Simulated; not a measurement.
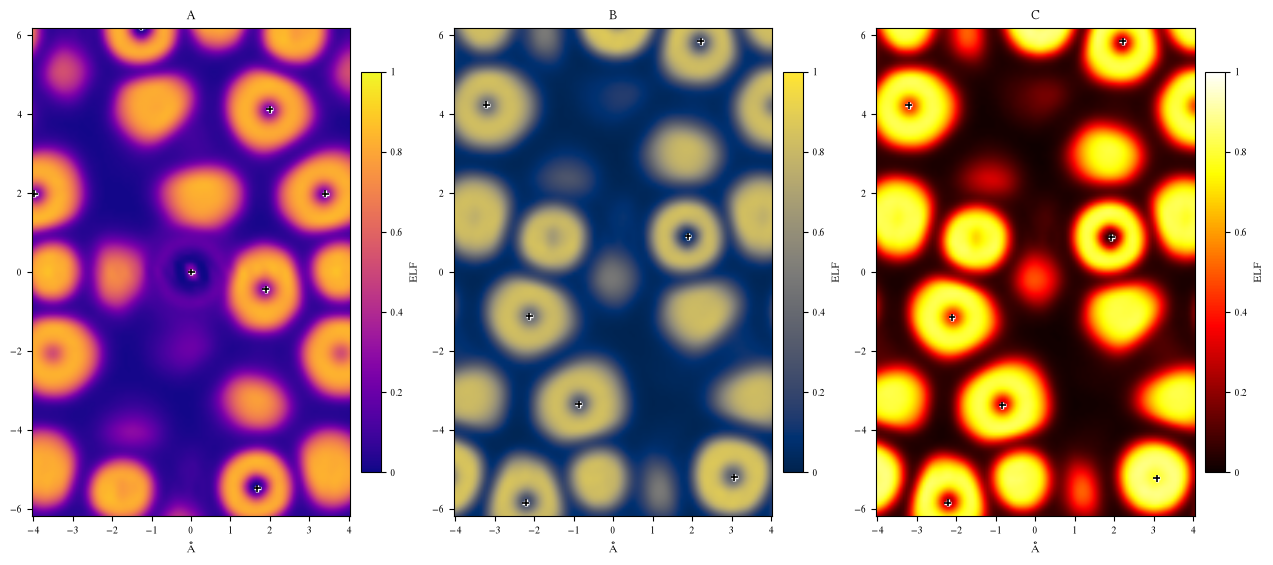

The electron localisation function of 3 systems, each on a plane through atoms (crosses mark nuclei in the plane).

Method: DFT PBE, scalar-relativistic, plane waves, PAW.

System 1: Zr7GaO16 (cell with a defect), the (101) plane of the calculation cell. Spin-polarised.

```
CELL_PARAMETERS angstrom
-4.29744 0.00000 -5.29176
5.18957 5.24208 -0.01199
5.18957 -5.24208 -0.01199
ATOMIC_POSITIONS crystal
Ga 0.18885 0.45638 0.48144
Zr 0.21371 0.94650 0.99250
Zr 0.70986 0.49281 0.94185
Zr 0.71694 0.99611 0.45237
Zr 0.28827 0.01526 0.55605
Zr 0.28605 0.50839 0.05344
Zr 0.79401 0.06099 0.01971
Zr 0.78296 0.55155 0.50961
O 0.14073 0.69336 0.50976
O 0.14342 0.19260 0.00856
O 0.64589 0.01300 0.69678
O 0.63937 0.51594 0.18897
O 0.96914 0.39213 0.12006
O 0.96923 0.88943 0.62616
O 0.56092 0.34866 0.62814
O 0.53597 0.86425 0.12349
O 0.47225 0.12660 0.89484
O 0.45605 0.60380 0.39720
O 0.04541 0.13470 0.37370
O 0.03542 0.62086 0.86576
O 0.34963 0.47849 0.78830
O 0.35235 0.98201 0.30718
O 0.85640 0.81034 0.98906
O 0.84718 0.30583 0.47508
```

System 2: LuZr7O16 (cell charge −1, with a compensating background) (cell with a defect), the (101) plane of the calculation cell. 

```cif
data_structure
_symmetry_space_group_name_H-M 'P 1'
_symmetry_Int_Tables_number 1
_cell_length_a 6.8169
_cell_length_b 7.3764
_cell_length_c 7.3764
_cell_angle_alpha 90.577
_cell_angle_beta 116.248
_cell_angle_gamma 116.248
_cell_volume 288.46
loop_
_atom_site_label
_atom_site_type_symbol
_atom_site_fract_x
_atom_site_fract_y
_atom_site_fract_z
_atom_site_occupancy
Lu1 Lu 0.20842 0.44674 0.48335 1
Zr1 Zr 0.21030 0.94517 0.98868 1
Zr2 Zr 0.70844 0.48849 0.94264 1
Zr3 Zr 0.70962 0.98902 0.44449 1
Zr4 Zr 0.28797 0.01357 0.55540 1
Zr5 Zr 0.29459 0.51225 0.05451 1
Zr6 Zr 0.79029 0.05536 0.01126 1
Zr7 Zr 0.79214 0.55696 0.51260 1
O1 O 0.14935 0.70447 0.53039 1
O2 O 0.15721 0.19506 0.03214 1
O3 O 0.65193 0.02226 0.69567 1
O4 O 0.65804 0.52256 0.19594 1
O5 O 0.97222 0.38904 0.12379 1
O6 O 0.97848 0.90008 0.64337 1
O7 O 0.53096 0.36395 0.61141 1
O8 O 0.52138 0.86670 0.10482 1
O9 O 0.47644 0.13491 0.89280 1
O10 O 0.48871 0.64080 0.38753 1
O11 O 0.01338 0.09432 0.35893 1
O12 O 0.02701 0.61188 0.86600 1
O13 O 0.35157 0.47304 0.81452 1
O14 O 0.34171 0.96821 0.30392 1
O15 O 0.84563 0.80463 0.97250 1
O16 O 0.83421 0.30054 0.47332 1
```

System 3: YZr7O16 (cell charge −1, with a compensating background) (cell with a defect), the (101) plane of the calculation cell. 

```
CELL_PARAMETERS angstrom
-4.29744 0.00000 -5.29176
5.18957 5.24208 -0.01199
5.18957 -5.24208 -0.01199
ATOMIC_POSITIONS crystal
Y 0.20891 0.44802 0.48273
Zr 0.21053 0.94548 0.98849
Zr 0.70978 0.48839 0.94353
Zr 0.70902 0.98918 0.44384
Zr 0.28812 0.01492 0.55578
Zr 0.29530 0.51246 0.05412
Zr 0.78934 0.05413 0.00993
Zr 0.79238 0.55832 0.51337
O 0.14851 0.70704 0.53315
O 0.15860 0.19529 0.03457
O 0.65061 0.02082 0.69495
O 0.66048 0.52271 0.19681
O 0.97164 0.38809 0.12079
O 0.97885 0.90257 0.64518
O 0.53234 0.36361 0.61218
O 0.52070 0.86676 0.10376
O 0.47696 0.13517 0.89295
O 0.49202 0.64266 0.38615
O 0.01084 0.09152 0.35758
O 0.02777 0.61242 0.86594
O 0.35252 0.47107 0.81692
O 0.33956 0.96572 0.30350
O 0.84404 0.80374 0.97032
O 0.83120 0.29993 0.47349
```

Question: Match each panel to its system.

Answer: Panel A is system 1, Zr7GaO16: the plane holds Ga, Zr and O. Ga–O (1.94 Å): the ELF peaks at about 0.85 in the valence shell of O, 0.6 Å from its nucleus, and is about 0.35 at the midpoint. Panel B is system 3, YZr7O16: the plane holds Y, Zr and O. Panel C is system 2, LuZr7O16: the plane holds Lu, Zr and O.

Time and hardware: 3 timed runs behind this (PBE relaxation; inputs of 24 atoms) took 19 s to 2.4 min of wall time each, on 8 threads of Arm Neoverse V1. Launch command: `dft run input.yaml --threads 8 --pin off --max-ram 16384MiB --backend cpu --events-out ev --progress --plain --runs-dir out`. The hosts were shared, and the program was a development build.
